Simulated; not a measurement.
## TiRh$_{3}$: an electron-density study

Space group Pm-3m; the calculation finds a residual pressure of about −4 GPa at this fixed cell.

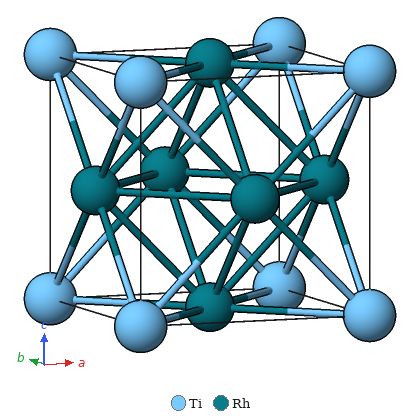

The conventional cell.

```xyz
4
Lattice="3.8220 0.0000 0.0000 0.0000 3.8220 0.0000 0.0000 0.0000 3.8220" Properties=species:S:1:pos:R:3 pbc="T T T"
Ti    0.0000    0.0000    0.0000
Rh    0.0000    1.9110    1.9110
Rh    1.9110    0.0000    1.9110
Rh    1.9110    1.9110    0.0000
```

The calculation used DFT PBEsol, scalar-relativistic, plane waves, PAW.

Core electrons are frozen (PAW), so the maps are meaningful between the atoms, not at the nuclei.

## 1. Bonding charge

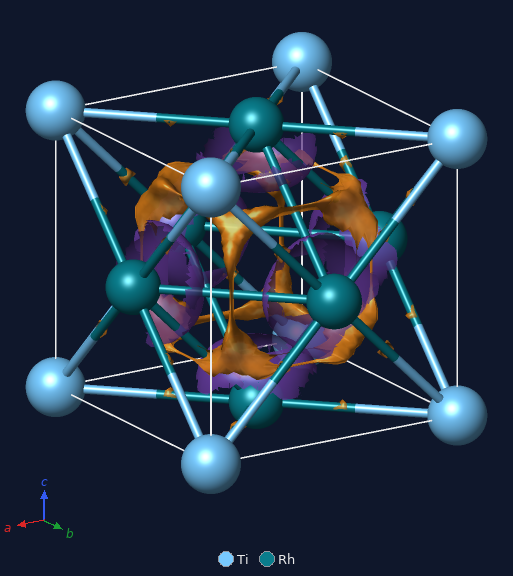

Bonding charge density, ρ(crystal) − Σ ρ(neutral atoms): orange surfaces at +0.05 and purple ones at −0.05 e/Å³, in the conventional cell seen at an oblique angle (the regions close to the nuclei are left out). Cores are masked to 1.0 Å (Ti) and 0.9 Å (Rh).

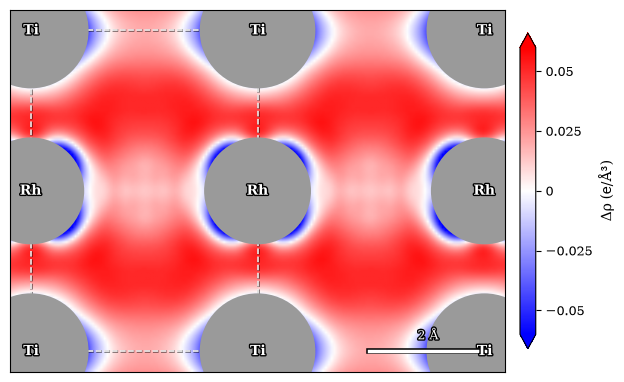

Second picture: a map on the (110) plane of the conventional cell, with grey discs over the atomic cores.

Question: What does the deformation density say about the bonding?

Answer: Rh–Rh (2.70 Å): Δρ is +0.05 e/Å³ at the midpoint (this contact isn't in the plane drawn). Rh–Ti (2.70 Å): Δρ is +0.05 e/Å³ at the midpoint. Over the whole cell, outside the masked cores, the largest gain, 0.06 e/Å³, lies 1.6 Å from a rhodium nucleus and 1.8 Å from a titanium one, and the largest loss lies at the edge of the masked core of Rh. In all about 0.31 e an atom is rearranged against the free atoms.

## 2. Moving an atom

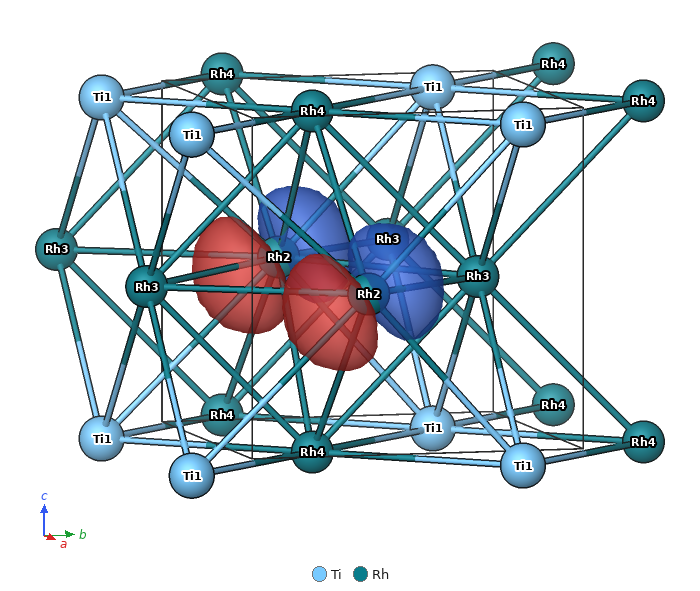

TiRh$_{3}$: one atom of the 4-atom cell (and its periodic copies) was moved a little. Density after less density before, blue at +0.8 and red at −0.8 e/Å³, seen slightly off an axis; cell a = 3.82 Å, b = 3.82 Å, c = 3.82 Å, α = 90.00°, β = 90.00°, γ = 90.00°. The lobes lie largely inside the PAW sphere, where the density is a smoothed one.

Question: Find the displaced atom and its direction.

Answer: Rh2 moved towards the blue lobe, up and to the right in the picture. In the run the shift was 0.15 Å roughly along [0 2 1] in the axes of the cell drawn.

Question: What restoring force does the calculation give for this move?

Answer: The force on it changes by 1.39 eV/Å along the move, against it: a stiffness of about 9.3 eV/Å² for this sublattice shift.

## 3. Change of volume

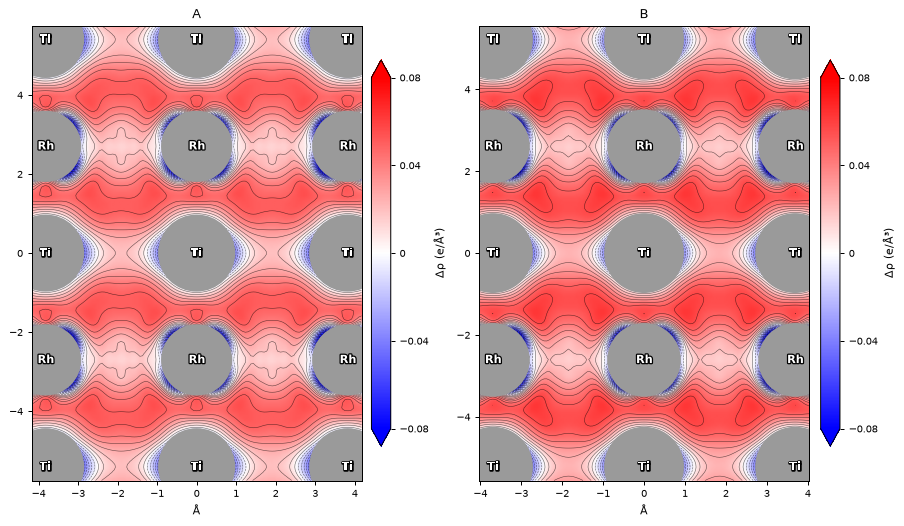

TiRh$_{3}$: deformation density on the (110) plane of the conventional cell at two volumes, with the same fractional coordinates and one colour scale. Grey discs cover the cores. Panel B has 90 % of the volume of panel A.

Question: What changes between the database cell and the scaled one?

Answer: From A to B, Rh–Ti goes from 2.70 to 2.61 Å, and Δρ at its midpoint from +0.047 to +0.052 e/Å³. The pressure is −4 GPa in A and 28 GPa in B. The rearranged charge is 0.31 e an atom in A and 0.31 e in B.

## 4. Putting it together

The two pressures give a mean stiffness −ΔP/Δln V of about 308 GPa over this range, with the atoms held at their fractional positions.

Run times: 40 s (base cell), 4 min (moved atom) and 42 s (scaled cell), on 1 thread of Arm Neoverse N1 (shared host).
